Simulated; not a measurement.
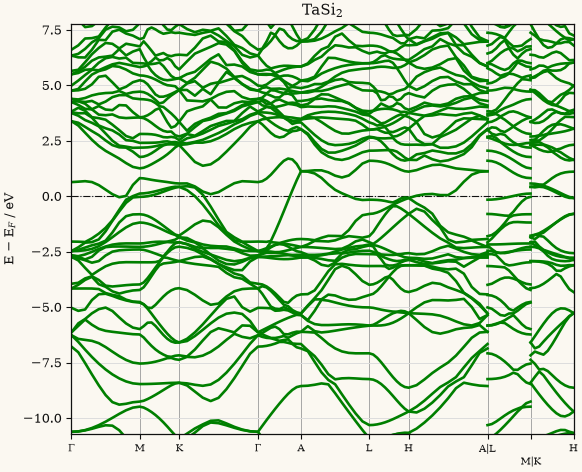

Describe the figure.

Band structure of TaSi$_{2}$, space group P6_222, 9 atoms in the cell (a = 4.780 Å, c = 6.564 Å (hexagonal axes)). Method: r2SCAN, built-in PAW, no spin polarisation, no spin-orbit coupling, 7×7×4 k mesh, 500 eV cutoff, Fermi-Dirac smearing of 0.05 eV. Energies are counted from the Fermi level.

A metal: bands cross the Fermi level along this path. At L the nearest levels lie 0.16 eV below and 1.60 eV above the Fermi level.

The cell's inner coordinates are idealised or old. Spin-orbit coupling is left out, which matters for Ta. The PAW data sets were made with another functional. Bands are joined in order of energy, so crossings between the computed points show as kinks or gaps.

Run time: the r2SCAN band structure behind this (9 atoms in its input) took 74 s of wall time on 4 threads of AMD EPYC (Zen 3), with a peak memory of 1 GiB. The host was shared, so the time is rough. The program was a development build.
